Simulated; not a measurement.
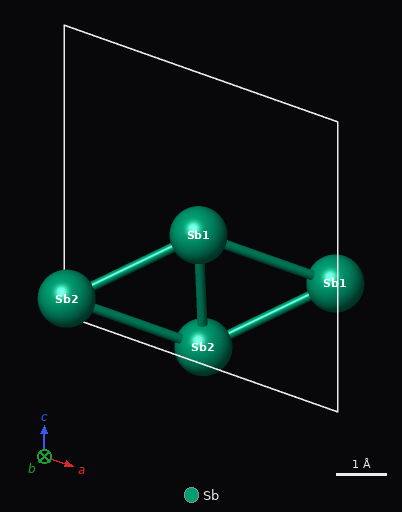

Starting structure of crystalline Sb (set up in P-1). Style: ball-and-stick. Shown: the conventional cell (2 times the calculation's cell), along the b axis. Lengths and directions refer to the drawn axes.

The run lets the atoms move in a fixed cell, from this start: all atoms moved at random, sigma 0.25 A a component.

Theory: Kohn-Sham DFT of a periodic cell, PBE, built-in PAW.

Input file:
```yaml
crystal:
  lattice:
    - [0.0, -2.37124252, -2.37124252]
    - [-2.37124252, 0.0, -2.37124252]
    - [2.37124252, 2.37124252, -4.74248504]
  atoms:
    - { symbol: Sb, position: [0.48982044, 0.45773603, 0.56014569] }
    - { symbol: Sb, position: [0.01017956, 0.04226397, 0.93985431] }
hamiltonian:
  xc: pbe
  pseudopotentials: { kind: paw }
kpoints:
  mp_grid: { grid: [9, 9, 5] }
scf:
  occupations: { method: fermi_dirac, width: 0.05 }
output:
  forces: true
  stress: true
  eigenvalues: true
  write_density: true
  write_potential: true
  elf: true
  volumetric_format: npy
relax:
  f_tol: 0.01
  max_steps: 40
```

Launched with:
```bash
dft run input.yaml --threads 2 --pin off --max-ram 5632MiB --backend cpu --events-out ev --progress --plain --runs-dir out
```

What does the optimiser find from here?

The largest moves, 0.34 Å, are those of Sb1 and Sb2. Sb1 goes along [3 1 3]. The cell doesn't change. Some distances before and after: Sb1–Sb2 3.848 → 3.180 Å, Sb1–Sb2 (another image) 2.931 → 3.597 Å, Sb1–Sb2 (another image) 2.805 → 3.218 Å, Sb1–Sb2 (another image) 3.940 → 3.563 Å. The space group stays P-1 (No. 2). After 12 accepted moves (15 points after the start) the energy has fallen by 190 meV per atom. Largest force component: 1.3 eV/Å at the start, 0.0097 eV/Å at the end. The line search rejected the trial steps at points 6, 14 of the run, counted from 0. 1 step only repeated the SCF at the same geometry. The forces were under the threshold at step 4, but the run went on from there.

History of the run:

```
step  E − E(0), meV/atom  largest force component, eV/Å                         note
   0                0.00                         1.3210                             
   1             -180.48                         0.1235                             
   2             -181.17                         0.0213                             
   3             -181.66                         0.0421                             
   4             -185.19                         0.0093                             
   5             -185.19                         0.0093  same geometry, SCF repeated
   6             -184.79                         0.0360                     rejected
   7             -185.24                         0.0054                             
   8             -185.27                         0.0080                             
   9             -185.32                         0.0103                             
  10             -185.39                         0.0126                             
  11             -185.48                         0.0155                             
  12             -186.41                         0.0209                             
  13             -189.18                         0.0220                             
  14             -186.81                         0.0473                     rejected
  15             -190.19                         0.0097
```

After the run, drawn alike:

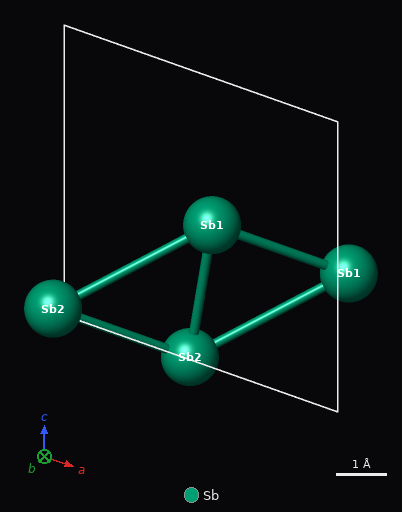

Time and hardware: the PBE relaxation behind this (2 atoms in its input) took 2 min (wall time) on 2 threads of Intel Xeon at 2.7 GHz, with a peak memory of 0.5 GiB. The host was shared, and the program was a development build.
